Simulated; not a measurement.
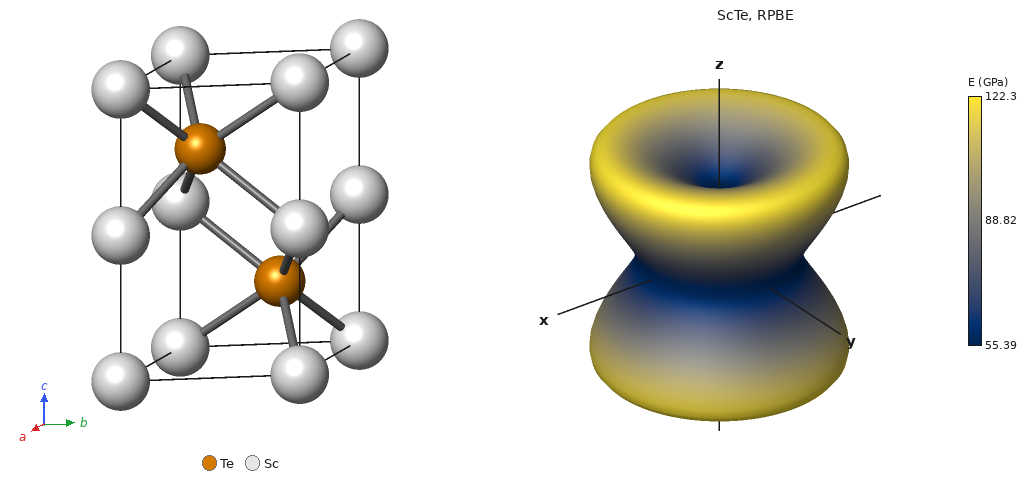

**Figure.** Young's modulus as a surface whose radius and colour give its value in each direction for ScTe, space group P6_3/mmc (No. 194). The cell is drawn beside the plot.

Over all directions E runs from 55 to 122 GPa, a ratio of 2.2. E is 59 GPa along x, 59 GPa along y and 55 GPa along z, and 111 GPa along the body diagonal x + y + z. The Hill averages are K = 78 GPa and G = 36 GPa; K/G = 2.15.

How it was computed, with an electronic-structure code: plane-wave DFT, spinors without magnetism; elastic constants in Voigt order on the axes of the given cell. Level: RPBE, spin-orbit coupling, no spin polarisation.

k mesh 5×5×3; occupations cold smearing; smearing width 0.1 eV; potentials built-in PAW; wave cutoff 420 eV; density cutoff 1680 eV.

Starting cell:
```xyz
4
Lattice="4.1220 0.0000 0.0000 -2.0610 3.5698 0.0000 0.0000 0.0000 6.7350" Properties=species:S:1:pos:R:3 pbc="T T T"
Te    2.0610    1.1899    5.0513
Te    0.0000    2.3798    1.6838
Sc    0.0000    0.0000    3.3675
Sc    0.0000    0.0000    0.0000
```

Keep in mind: cell stressed by over 3 GPa; the functional was run on potentials made for another functional.

Cost: the RPBE elastic-constant run with spin-orbit coupling behind this (4 atoms in its input) took 3 min (wall time) on 2 threads of Arm Neoverse V2. The host was shared with other jobs. The program was a development build.
